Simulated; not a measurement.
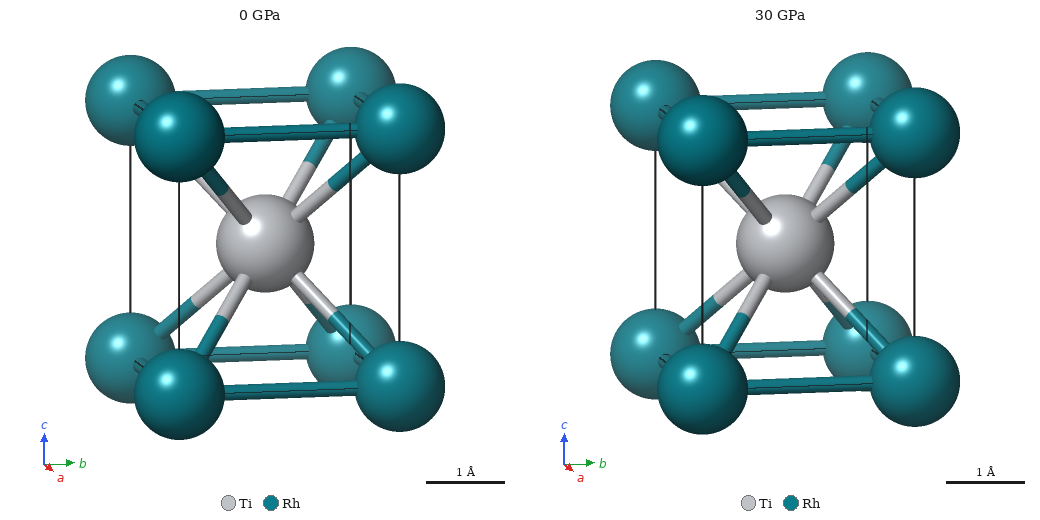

TiRh, space group P4/mmm (No. 123), relaxed (cell and atoms) under a series of hydrostatic pressures; the conventional cell is drawn at the lowest and the highest, to one scale (sticks follow a distance rule). The start was a structure as deposited in the Crystallography Open Database.

Alike in all runs: unnamed code; functional PBEsol; potentials built-in PAW; cutoff 420 eV; k mesh 9 × 9 × 8 on the run's cell of 2 atoms; occupations fermi-dirac, width 0.05 eV; no spin polarisation; no spin-orbit coupling.

```tsv
pressure (GPa)	volume (Å³/atom)	a (Å)	c (Å)
0.0	14.443	2.922	3.383
2.0	?	?	?
5.0	14.120	2.900	3.358
10.0	13.832	2.880	3.336
20.0	13.333	2.844	3.297
30.0	12.912	2.813	3.264
```

> Fit a third-order Birch-Murnaghan equation to the rows given and use it to fill in the volume that is left out.

The fit gives V0 = 14.44 Å³/atom, B0 = 211 GPa and B0′ = 4.3, which puts the volume at 2.0 GPa at 14.31 Å³/atom. The run gave volume 14.309 Å³/atom; a 2.913 Å; c 3.373 Å.

> Which axis yields most up to 30 GPa?

The axes shrink nearly alike: a −3.7 %, c −3.5 %, against −10.6 % in volume.

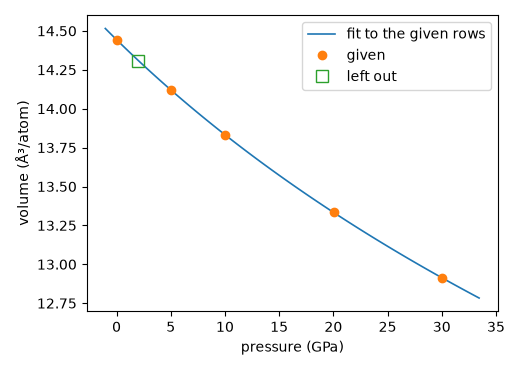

Volume against pressure, with the fit. The structure was kept in its own symmetry, so a change to another phase within this range wouldn't be seen.

Caveat: the plane-wave basis is chosen anew once the cell has moved, so the energies of steps on either side of that aren't comparable.

Time and hardware: 6 timed runs behind this (PBEsol cell relaxation; inputs of 2 atoms) needed 8.1 to 9.1 s of wall time each (median 8.4 s), on 2 threads of Arm Neoverse V1. Launch command: `dft run input.yaml --threads 2 --pin off --max-ram 5632MiB --backend cpu --events-out ev --progress --plain --runs-dir out`. The hosts were shared, and the program was a development build.
